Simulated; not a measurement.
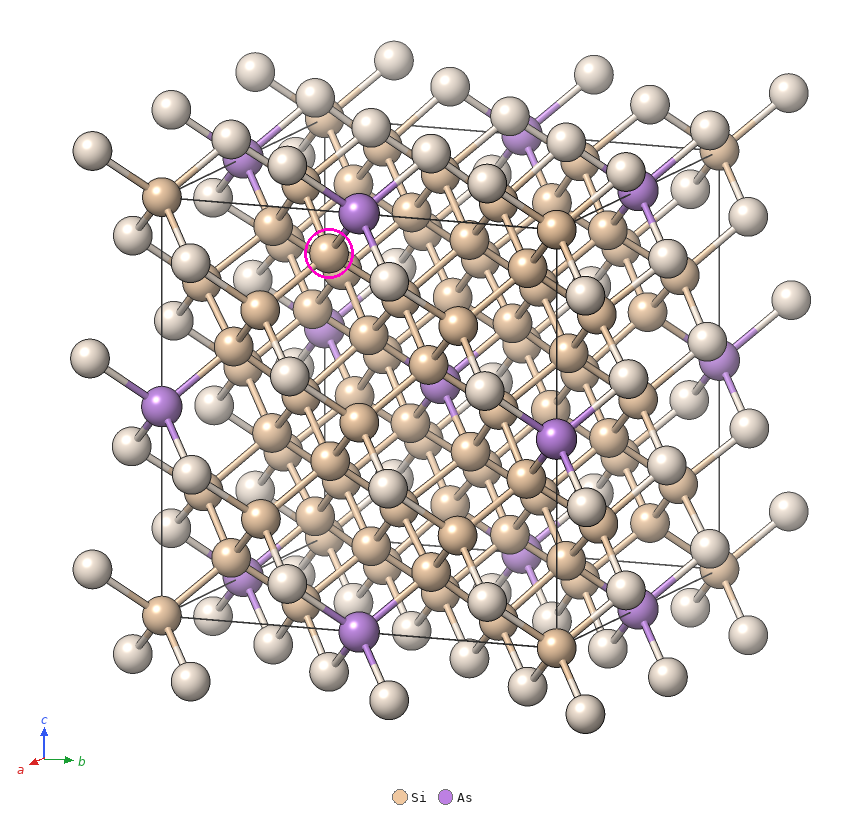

The figure gives a ball-and-stick picture of the atoms, viewed slightly off an axis. The edges of the drawn cell (a repeat of the simulation cell) are marked. Atoms of adjacent cells appear where they bond to atoms in the box, in fainter colours.

The composition is Si$_{15}$As.

Question: What does the coordination shell of As look like?

Answer: Four Si in a tetrahedral arrangement.

Question: What sits at the ringed site, and what is around it?

Answer: It is a silicon atom, bonded to three Si and one As in a tetrahedral arrangement.

Question: How do the bonded atoms link up through the crystal?

Answer: The bonds build a three-dimensional framework.

Starting structure: a structure listed in the Materials Project, repeated into a supercell with a point defect put in. The atoms were relaxed in a fixed cell with the program, DFT PBE, scalar-relativistic, plane waves, PAW.

Run time: the PBE relaxation behind this (16 atoms in its input) took 53 s of wall time on 4 threads of Intel Xeon at 2.1 GHz (Emerald Rapids), with a peak memory of 0.91 GiB. The host was shared with other jobs. The program was a development build.
